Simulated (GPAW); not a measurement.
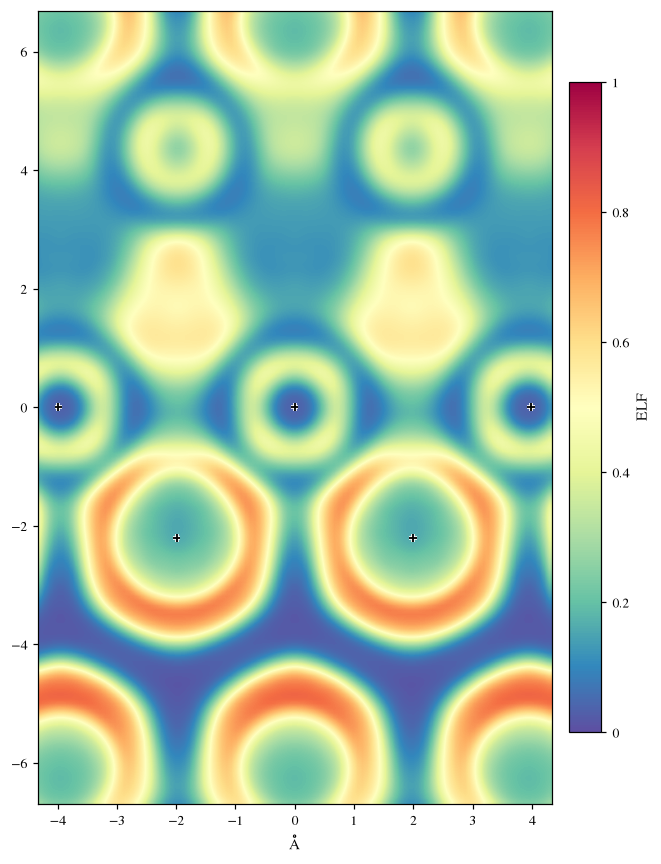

The electron localisation function on a plane through atoms (crosses mark nuclei in the plane).

Computed with Kohn-Sham DFT of a periodic cell, PBEsol, PAW data sets made by gpaw-setup for the functional (GPAW).

Candidates:
A. Hf₂Si, a = 6.55 Å, b = 6.55 Å, c = 5.17 Å, α = 90.00°, β = 90.00°, γ = 90.00°. Space group I4/mcm; a cell that goes back to a database of computed crystals (as listed there, or changed since), not necessarily the ambient phase.
B. HfTe₃, a = 5.95 Å, b = 3.98 Å, c = 10.42 Å, α = 90.00°, β = 97.83°, γ = 90.00°. Space group P2₁/m; a cell that goes back to a database of computed crystals (as listed there, or changed since), not necessarily the ambient phase; computed pressure about −3 GPa in this cell.
C. Mg₂ZnO₃, a = 3.03 Å, b = 3.03 Å, c = 7.40 Å, α = 90.00°, β = 90.00°, γ = 120.00°. Space group P-3m1; a cell that goes back to a database of computed crystals (as listed there, or changed since), not necessarily the ambient phase; computed pressure about −6 GPa in this cell.

Question: Which system is this?

Answer: Candidate B: HfTe₃ on the (101) plane of the conventional cell, which holds Hf and Te.

Timing: 3 timed runs behind this (PBEsol single point; inputs of 6 to 8 atoms) took 1.8 to 8 min of wall time each, on one thread of Arm Neoverse V1 or Arm Neoverse V2. The hosts were shared with other jobs.
